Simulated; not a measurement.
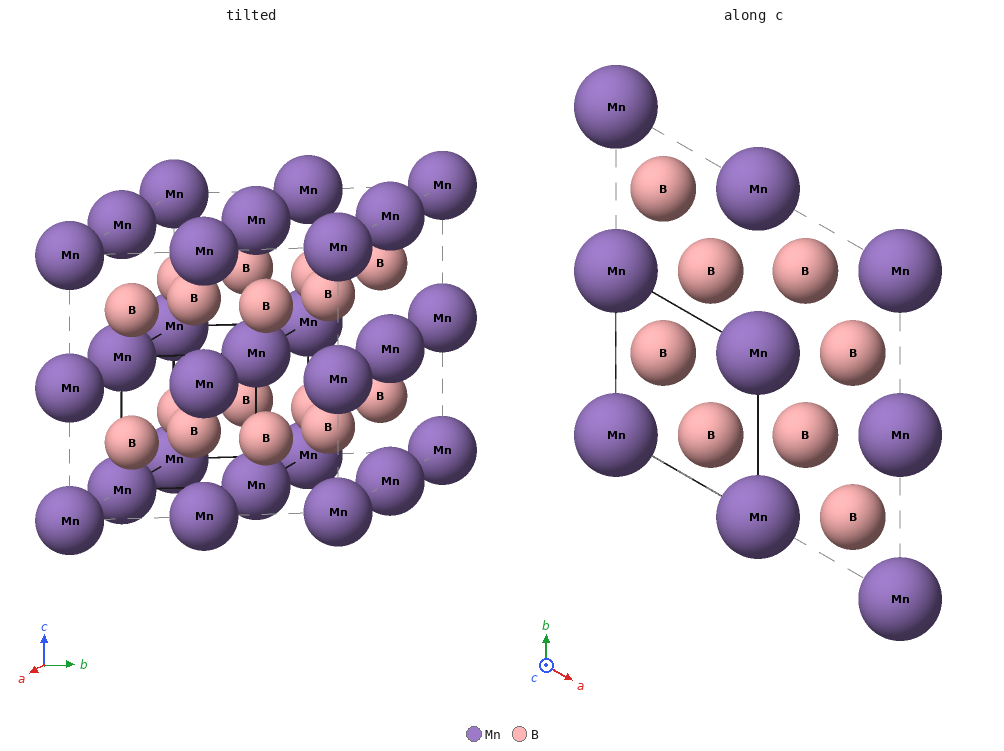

The crystal in a spheres-only representation, seen slightly off an axis and along the c axis. The structure is repeated 2×2×2 times; solid lines mark one conventional unit cell.

Caption:

The stoichiometry is MnB₂. Space group: P6/mmm (No. 191). Lattice: primitive hexagonal. It belongs to the family called AlB₂ type. Cell content 1 Mn, 2 B; Z = 1. The neighbours of Mn are twelve B. Each B has six Mn and three B. Some metal-metal contacts may not be counted.

The structure was taken from a structure as deposited in the Crystallography Open Database. A calculation with the program used it as input.

At this level of theory the cell isn't at rest (stretched, at -4 GPa), so its distances can differ from those at equilibrium, the more so the softer the solid.

Time and hardware: the run behind this (6 atoms in its input) took 7 s on 2 threads (processor not recorded). The program was a development build.
